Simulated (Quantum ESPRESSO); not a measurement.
**Energy of AgBr along an even scaling of the cell**

System: AgBr (Fm-3m, 2 atoms in the cell).
Method: Kohn-Sham DFT of a periodic cell, rev-vdW-DF2, PseudoDojo 0.4.1 SR PBE standard, no spin polarisation (Quantum ESPRESSO 7.5).

The 7 runs differ only in the geometry, by an even scaling of the cell at fixed fractional positions. The structure derives from an entry of the Crystallography Open Database.

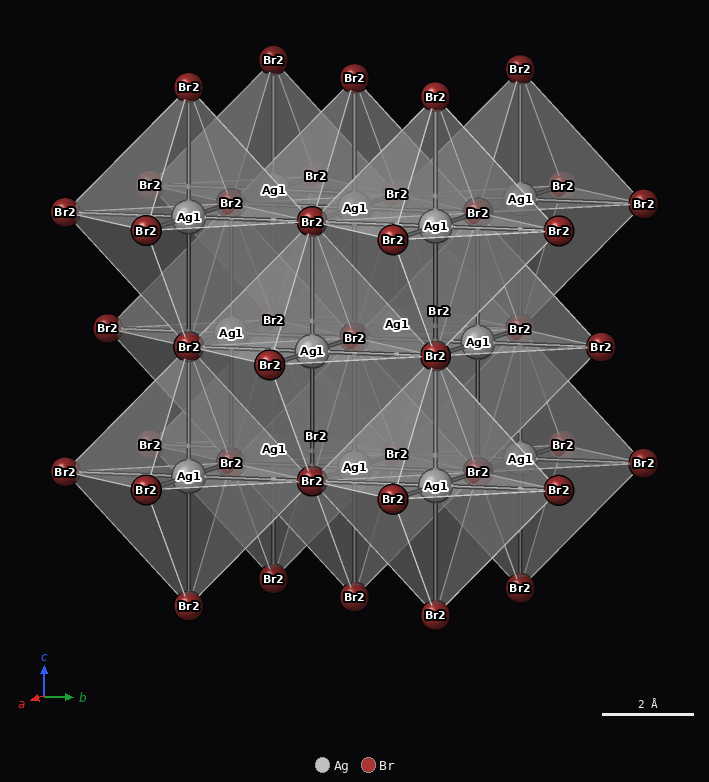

Figure 1. The structure of run 4 (polyhedral view of the cell 4 times as large as that of the calculation, set on its symmetry axes, seen slightly off an axis; polyhedra are completed across the faces of the cell; atoms are numbered from 1 in the order of the input).

### Input of run 4
```
&CONTROL
  calculation = 'scf'
  prefix = 'pwscf'
  outdir = './tmp'
  pseudo_dir = './pseudo'
  tprnfor = .true.
  tstress = .true.
  disk_io = 'nowf'
/
&SYSTEM
  ibrav = 0
  nat = 2
  ntyp = 2
  ecutwfc = 82
  nbnd = 20
  input_dft = 'vdw-df2-b86r'
  occupations = 'smearing'
  smearing = 'fd'
  degauss = 0.00367493
/
&ELECTRONS
  conv_thr = 4d-10
  electron_maxstep = 120
  mixing_beta = 0.5
/
ATOMIC_SPECIES
Ag   107.8682 Ag.upf
Br    79.9040 Br.upf
CELL_PARAMETERS angstrom
   0.0000000000    2.8701500000    2.8701500000
   2.8701500000    0.0000000000    2.8701500000
   2.8701500000    2.8701500000    0.0000000000
ATOMIC_POSITIONS crystal
Ag     0.0000000000    0.0000000000    0.0000000000
Br     0.5000000000    0.5000000000    0.5000000000
K_POINTS automatic
8 8 8 0 0 0
```

Command:
```bash
OMP_NUM_THREADS=1 pw.x -in pw.in > pw.out
```

Run 3 differs from it as follows:
```diff
-   0.0000000000    2.8701500000    2.8701500000
-   2.8701500000    0.0000000000    2.8701500000
-   2.8701500000    2.8701500000    0.0000000000
+   0.0000000000    2.8508866679    2.8508866679
+   2.8508866679    0.0000000000    2.8508866679
+   2.8508866679    2.8508866679    0.0000000000
```

### Results, with one run withheld

```tsv
run	volume per atom (Å³)	free energy per atom, from the lowest run given (meV)	pressure (GPa)	gap on the mesh (eV)
1	22.225	20.19	4.05	0.61
2	22.698	10.01	2.72	0.61
3	23.171	?	?	?
4	23.644	0.33	0.51	0.61
5	24.116	0.00	−0.41	0.61
6	24.589	2.21	−1.21	0.61
7	25.062	6.66	−1.92	0.62
```

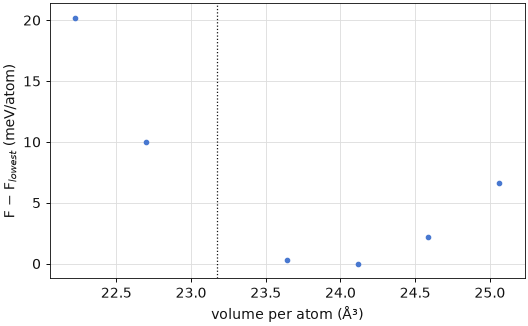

Figure 2. Free energy per atom of the runs given; the dotted line marks run 3.

What should run 3 give?

A cubic polynomial in V^(−2/3) (the Birch–Murnaghan form), fitted to the 6 runs given, misses them by under 0.01 meV per atom. With x = V^(−2/3) − 0.12124 Å⁻², it reads F = 0.18211 + 891.86 x + 5.3672e+05 x² + 3.0039e+06 x³ (meV per atom). At run 3 it gives 3.54 meV per atom, and the run itself gives 3.54. The slope of the fit gives a pressure −dF/dV of 1.62 GPa there, and the run prints 1.55 GPa. The two needn't agree exactly: the fit is approximate, and the printed stress carries an error of its own. The fit has its minimum at 23.936 Å³ per atom, where V d²F/dV² gives 45.6 GPa: the bulk modulus at this level, since symmetry fixes the shape and the positions.

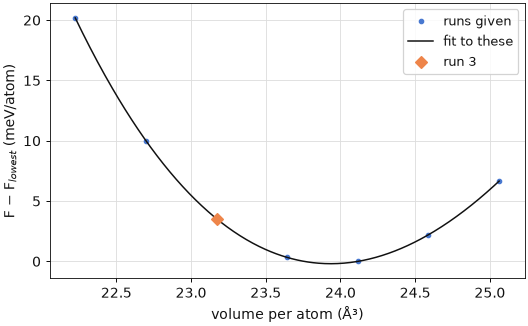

Figure 3. The fit and the withheld run.

### Some lines of the output (run 3)
```
[...]
     unit-cell volume          =     312.7278 (a.u.)^3
     number of k points=    29  Fermi-Dirac smearing, width (Ry)=  0.0037
     total energy              =    -341.48599446 Ry
     total energy              =    -341.49511368 Ry
     total energy              =    -341.49627476 Ry
     total energy              =    -341.49629505 Ry
     total energy              =    -341.49629734 Ry
     total energy              =    -341.49629744 Ry
     total energy              =    -341.49629745 Ry
     the Fermi energy is     8.8482 ev
!    total energy              =    -341.49629745 Ry
     The total energy is F=E-TS. E is the sum of the following terms:
     Computing stress (Cartesian axis) and pressure
          total   stress  (Ry/bohr**3)                   (kbar)     P=       15.47
```

Notes: Also noted for this run: potentials made for another functional. Points of doubt noted for this run: potentials made for another functional.

Time and hardware: 7 timed runs behind this (rev-vdW-DF2 single point; inputs of 2 atoms) took 81 to 87 s of wall time each (median 83 s), on one thread of Intel Xeon 6975P-C (Granite Rapids). The hosts were shared, so the times are rough.
